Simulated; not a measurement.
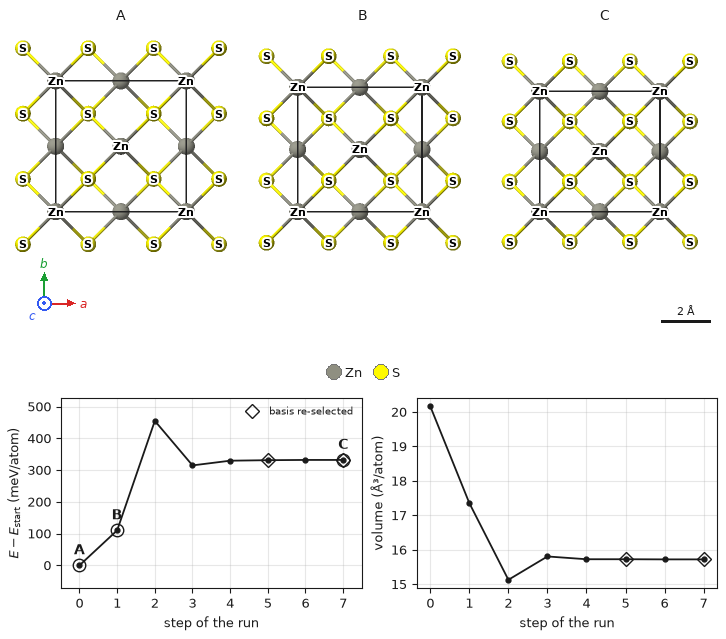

Frames of a relaxation of solid ZnS (set up in F-43m), marked on the history of the run. A ball-and-stick model of the conventional cell (4 times the calculation's cell), seen along the c axis. Lengths and directions refer to the drawn axes.

Case: relaxed at 30 GPa.

All numbers below come from DFT PBE, scalar-relativistic, plane waves, PAW. Set-up: plane-wave cutoff 420 eV; k-point mesh 10 × 10 × 10; occupations fixed; target pressure 30 GPa; no spin polarisation; cell and atoms relaxed; force threshold 0.001 eV/Å; at most 60 steps.

**What happens along the run?**

After 5 accepted moves (7 points after the start) the energy has risen by 332 meV per atom. With the target pressure of 30 GPa, the enthalpy E + pV changes by −499 meV per atom. All forces vanish by symmetry, so only the cell relaxes. The pressure goes from 0.01 to 30.00 GPa. At 2 points the geometry stayed and the basis and grid were re-selected for the new cell (energy shift of 1.6 meV per atom at most each time). No atom moves by more than 0.005 Å relative to the cell. The volume changes by −22.0 %, with a = b = c 5.443 → 5.010 Å (−8.0 %). Among the contacts that change: S–Zn 2.357 → 2.170 Å. The space group stays F-43m (No. 216). Energy changes below include the shifts from bases selected anew. From step 0 to 1: volume −13.9 %, energy +110 meV per atom. From step 1 to 7: volume −9.4 %, energy +222 meV per atom.

```
step  E − E(0), meV/atom  pressure, GPa  volume, Å³/atom                      note
   0                0.00           0.01           20.161                          
   1              110.21          14.56           17.354                          
   2              455.04          37.76           15.130                          
   3              314.78          29.05           15.808                          
   4              329.61          29.99           15.727                          
   5              331.21          29.95           15.727  same geometry, new basis
   6              332.00          30.00           15.723                          
   7              332.01          30.00           15.723  same geometry, new basis
```

The PBE cell relaxation behind this (2 atoms in its input) took 25 s of wall time on one thread of Arm Neoverse V1, with a peak memory of 0.32 GiB. The command was `dft run input.yaml --threads 1 --pin off --max-ram 3072MiB --backend cpu --events-out ev --progress --plain --runs-dir out`. The host was shared, and the program was a development build.
